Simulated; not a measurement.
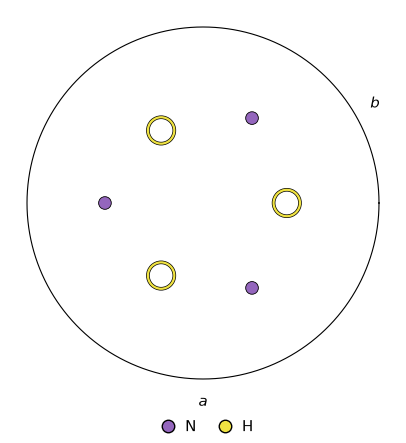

Directions from one strontium atom at (0, 0, 0.761) to its bonded neighbours, in stereographic projection down c (filled: above the plane of the page or in it, open: below). Crystal: Sr2HN, the input geometry of an electronic-structure calculation (not necessarily at equilibrium). Geometry calculated from the standardised cell; symmetry tolerance 0.002 Å.

Neighbours are counted up to 3.25 Å for N, 2.88 Å for H.

```
CELL_PARAMETERS angstrom
3.81350 0.00000 0.00000
-1.90675 3.30259 0.00000
0.00000 0.00000 18.90678
ATOMIC_POSITIONS crystal
Sr 0.00000 0.00000 0.76126
Sr 0.33333 0.66667 0.90541
H 0.00000 0.00000 0.00000
N 0.66667 0.33333 0.83333
Sr 0.66667 0.33333 0.09459
Sr 0.00000 0.00000 0.23874
H 0.66667 0.33333 0.33333
N 0.33333 0.66667 0.16667
Sr 0.33333 0.66667 0.42792
Sr 0.66667 0.33333 0.57208
H 0.33333 0.66667 0.66667
N 0.00000 0.00000 0.50000
```

### How many neighbours are there, and at what angles?

6: 3 N at 2.59 Å, 3 H at 2.84 Å. Angles between bonds: 84° (3×), 90° (6×), 95° (3×), 173° (3×).

### What is the site's symmetry in the crystal?

Point group 3m (C3v), order 6: one threefold axis, three mirror planes. In R-3m (No. 166, hexagonal axes) this is Wyckoff position 6c.

Cost: the LDA single point behind this (4 atoms in its input) took 3.8 s of wall time on one thread (processor not recorded). The program was a development build.
